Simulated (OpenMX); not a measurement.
**Energy of CdSe along an even scaling of the cell**

System: CdSe (4 atoms in the cell).
Method: Kohn-Sham DFT of a periodic cell, LDA, OpenMX 2013 LDA set, no spin polarisation (OpenMX 3.8.5).

The 7 runs differ only in the geometry, by an even scaling of the cell at fixed fractional positions. The structure derives from an entry of the Crystallography Open Database.

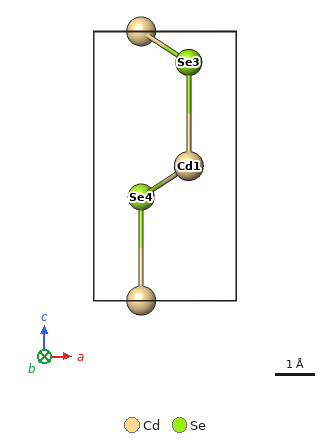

Figure 1. The structure of run 4 (ball-and-stick view of the cell of the calculation, along the b axis; atoms are numbered from 1 in the order of the input). An atom can appear more than once, as a periodic image.

## Input of run 4
```
System.CurrrentDirectory             ./
System.Name                          CdSe
DATA.PATH                            ./DFT_DATA13
level.of.stdout                      1
level.of.fileout                     0
Species.Number                       2
<Definition.of.Atomic.Species
  Cd  Cd7.0-s3p2d2           Cd_CA13
  Se  Se7.0-s3p2d2           Se_CA13
Definition.of.Atomic.Species>

Atoms.Number                         4
Atoms.SpeciesAndCoordinates.Unit     FRAC
<Atoms.SpeciesAndCoordinates
    1  Cd    0.6666666667    0.3333333333    0.5000000000   6.000  6.000
    2  Cd    0.3333333333    0.6666666667    0.0000000000   6.000  6.000
    3  Se    0.6666666667    0.3333333333    0.8850000000   3.000  3.000
    4  Se    0.3333333333    0.6666666667    0.3850000000   3.000  3.000
Atoms.SpeciesAndCoordinates>

Atoms.UnitVectors.Unit               Ang
<Atoms.UnitVectors
     4.3000000000    0.0000000000    0.0000000000
    -2.1500000000    3.7239092363    0.0000000000
     0.0000000000    0.0000000000    7.0200000000
Atoms.UnitVectors>

scf.XcType                           LDA
scf.SpinPolarization                 off
scf.ElectronicTemperature            580.226
scf.energycutoff                     500.0
scf.maxIter                          100
scf.EigenvalueSolver                 band
scf.Kgrid                            7 7 5
scf.Mixing.Type                      rmm-diisk
scf.Init.Mixing.Weight               0.05
scf.Min.Mixing.Weight                0.001
scf.Max.Mixing.Weight                0.3
scf.Mixing.History                   25
scf.Mixing.StartPulay                8
scf.criterion                        1.0e-8
scf.stress.tensor                    on
MD.Type                              nomd
Band.dispersion                      on
Band.Nkpath                          9
<Band.kpath
   11   0.000000  0.000000  0.000000    0.500000  0.000000  0.000000  G M
    7   0.500000  0.000000  0.000000    0.333333  0.333333  0.000000  M K
   13   0.333333  0.333333  0.000000    0.000000  0.000000  0.000000  K G
    6   0.000000  0.000000  0.000000    0.000000  0.000000  0.500000  G A
   11   0.000000  0.000000  0.500000    0.500000  0.000000  0.500000  A L
    7   0.500000  0.000000  0.500000    0.333333  0.333333  0.500000  L H
   13   0.333333  0.333333  0.500000    0.000000  0.000000  0.500000  H A
    6   0.500000  0.000000  0.500000    0.500000  0.000000  0.000000  L M
    6   0.333333  0.333333  0.000000    0.333333  0.333333  0.500000  K H
Band.kpath>
```

Command:
```bash
openmx CdSe.dat -nt 1 > CdSe.std
```

Run 2 has the same physical settings and fractional positions; its lattice vectors (Å) are:
```
   4.241885    0.000000    0.000000
  -2.120942    3.673580    0.000000
   0.000000    0.000000    6.925124
```

## Results, with one run withheld

| run | volume per atom (Å³) | free energy per atom, from the lowest run given (meV) | gap on the mesh (eV) |
| --- | --- | --- | --- |
| 1 | 26.416 | 6.17 | 0.83 |
| 2 | 26.978 | ? | ? |
| 3 | 27.540 | 0.00 | 0.69 |
| 4 | 28.102 | 3.10 | 0.62 |
| 5 | 28.665 | 9.72 | 0.56 |
| 6 | 29.227 | 19.46 | 0.50 |
| 7 | 29.789 | 31.96 | 0.44 |

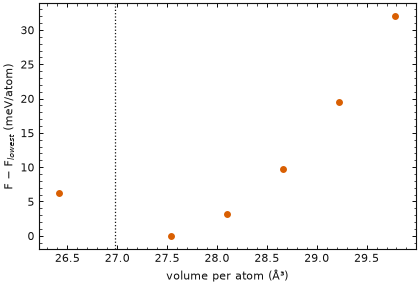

Figure 2. Free energy per atom of the runs given; the dotted line marks run 2.

Estimate the energy of run 2 from the others.

A cubic polynomial in V^(−2/3) (the Birch–Murnaghan form), fitted to the 6 runs given, misses them by under 0.01 meV per atom. With x = V^(−2/3) − 0.10780 Å⁻², it reads F = 4.5513 − 4095.2 x + 8.7884e+05 x² + 3.2245e+06 x³ (meV per atom). At run 2 it gives 0.86 meV per atom, and the run itself gives 0.88. The fit has its minimum at 27.373 Å³ per atom, where V d²F/dV² gives 56.8 GPa. Cell shape and fractional positions are held, so this is the stiffness under even scaling; the relaxed bulk modulus wasn't computed. The gap on the mesh goes, without turning, from 0.83 eV in run 1 to 0.44 eV in run 7; run 2 has 0.76 eV. These are gaps of this functional on this mesh, which can miss the band edges; they aren't the measured gap.

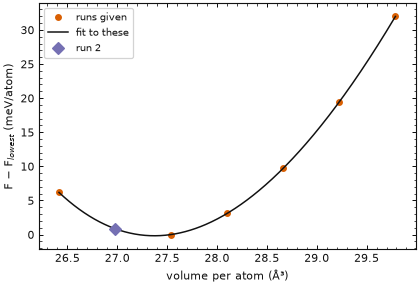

Figure 3. The fit and the withheld run.

## Some lines of the output (run 2)
```
[...]
  Cell_Volume =    728.236421002882 (Bohr^3)
        Total energy (Hartree) at MD = 1
   kloop=0
   kloop=1
   kloop=122
```

Notes: With a small basis of atomic orbitals these values can differ much from converged plane-wave results.

Wall times with 4 atoms in the input: LDA single point (6 runs), 1.7 to 2.1 min each; LDA band structure, 1.9 min. They ran on one thread of Arm Neoverse V2. The times give a sense of scale, and aren't a controlled comparison. The hosts were shared with other jobs, which can slow a run.
